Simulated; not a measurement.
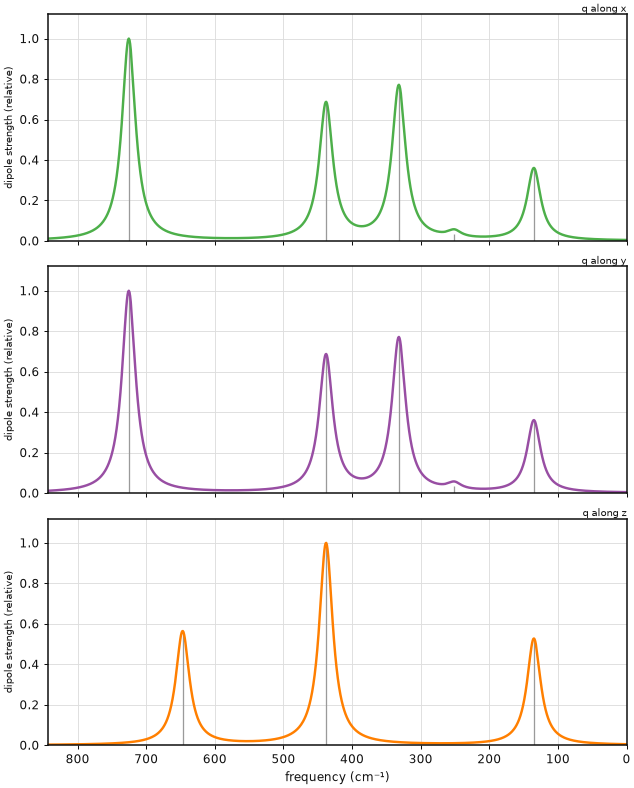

Figure. Polar optical modes, transverse and longitudinal, for each direction of approach to the zone centre for ZrO₂, space group P4_2/nmc (No. 137). Lines are broadened by Lorentzians of 24 cm⁻¹ full width; each panel is scaled to its strongest line.

Along x the polar lines lie at 135.1, 251.0, 331.9, 438.0, 725.5 cm⁻¹; along y the polar lines lie at 135.1, 251.0, 331.9, 438.0, 725.5 cm⁻¹; along z the polar lines lie at 135.1, 438.0, 647.0 cm⁻¹ (lines above 2 % of the strongest).

How it was computed, with an electronic-structure code: optical phonons of an insulator on the approach to the zone centre along x, y and z with the field of polar modes, imaginary frequencies are negative; plane waves with PAW datasets. Level: PBEsol, no spin polarisation.

- wave cutoff: 420 eV
- k mesh: 6×6×6
- occupations: fixed
- pressure: 3 GPa

Starting cell:
```
CELL_PARAMETERS angstrom
3.57000 0.00000 0.00000
0.00000 3.57000 0.00000
0.00000 0.00000 5.13843
ATOMIC_POSITIONS crystal
Zr 0.00000 0.00000 0.00000
Zr 0.50000 0.50000 0.50000
O 0.00000 0.50000 0.20519
O 0.00000 0.50000 0.70519
O 0.50000 0.00000 0.29481
O 0.50000 0.00000 0.79481
```

Time and hardware: the PBEsol phonon run behind this needed 68 s of wall time on one thread of AMD EPYC 9R45 (Zen 5), with a peak memory of 1.3 GiB. Command: `dft run input.yaml --threads 1 --pin off --max-ram 3072MiB --backend cpu --events-out ev --progress --plain --runs-dir out`. The host was shared with other jobs. The program was a development build.
